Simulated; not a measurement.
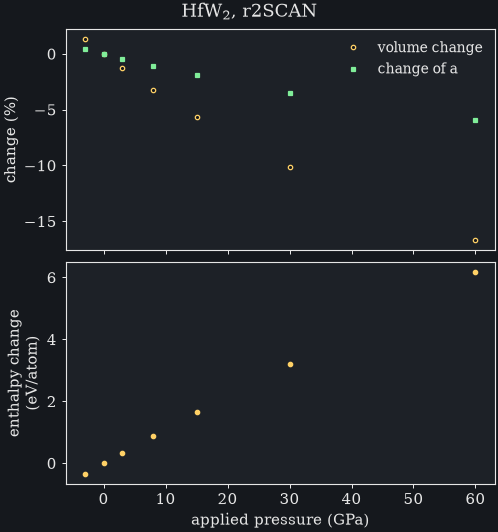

Plotted: volume change, change of a and enthalpy change against applied pressure for HfW₂, space group Fd-3m (No. 227).

Cell as given: a = 5.364 Å, b = 5.364 Å, c = 5.364 Å, α = 60.00°, β = 60.00°, γ = 60.00°; 6 atoms.

Calculation: volume, enthalpy and cell of a crystal along a series of hydrostatic pressures at zero temperature, keeping its symmetry; changes are against the given cell; the k mesh follows the cell and the gap; plane waves with PAW datasets, Γ-centred k mesh; energies extrapolated to zero smearing. Level: r2SCAN, no spin polarisation.

wave cutoff 500 eV; occupations Gaussian; k mesh at zero pressure 8×8×8; smearing width at zero pressure 0.1 eV.

The change of b equals the change of a; the change of c equals the change of a.

**How does the volume change vary with applied pressure?**

It falls from 1.34 % at applied pressure −3 GPa to −16.71 % at 60 GPa.

**How does the change of a vary with applied pressure?**

It falls from 0.44 % at applied pressure −3 GPa to −5.91 % at 60 GPa.

**How does the enthalpy change vary with applied pressure?**

It rises from −0.34 eV/atom at applied pressure −3 GPa to 6.16 eV/atom at 60 GPa.

**Is there a gap?**

No, the levels on the k mesh show a metal at every point.

Time and hardware: 7 timed runs behind this (inputs of 6 atoms) took 25 s to 2.3 min of wall time each (median 39 s), on one thread of AMD EPYC 9R45 (Zen 5) or Arm Neoverse V1. Of these: r2SCAN cell relaxation, 2.3 min. Launch command: `dft run input.yaml --threads 1 --pin off --max-ram 2560MiB --backend cpu --events-out ev --progress --plain --runs-dir out`. The hosts were shared, so the times are rough. The program was a development build.
